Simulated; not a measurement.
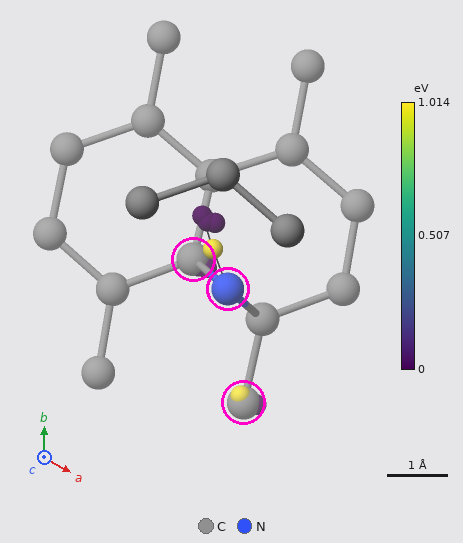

A nudged-elastic-band calculation for a defect cell of composition C$_{28}$N (29 atoms in the cell). Images are numbered from 0 (start) to 4 (end). The start is drawn whole; smaller spheres mark the moving atoms (C, N) in the later images, joined by lines and coloured by the energy of the image relative to the start. Style: ball-and-stick. Shown: the atoms within 3.6 Å of the middle of the path, along the c axis. The atoms that move most are ringed. Bonds to atoms that aren't drawn are left out.

Level of theory: DFT PBE, scalar-relativistic, plane waves, PAW. Set-up: plane-wave cutoff 420 eV; k-point mesh 4 × 4 × 3; Gaussian smearing 0.1 eV; 3 movable images; climbing image.

Question: What moves, how far, and at what cost in energy?

Answer: The N atom travels furthest, 1.12 Å from end to end, along [−1 3 0], on a path that bends up to 0.19 Å away from the straight line. At the highest image its nearest neighbour (C) is 1.46 Å away, against 1.46 Å at the start, and the surrounding atoms stand up to 0.27 Å off the mean of their end positions. Breaking: C–N (1.46 → 2.45 Å). Forming: C–N (2.45 → 1.46 Å). The two ends have the same energy, and the highest point, image 1, lies 1.01 eV above the start. The band converged in 13 iterations, with a climbing image at the top.

Limits of the set-up: the cell has an odd number of electrons but was run without spin polarisation; the periodic images lie only 6.5 Å apart, so the values are limited by the cell's size.

Cost: 37 min on 4 threads of Arm Neoverse N1 (shared host), peak memory 3 GiB.
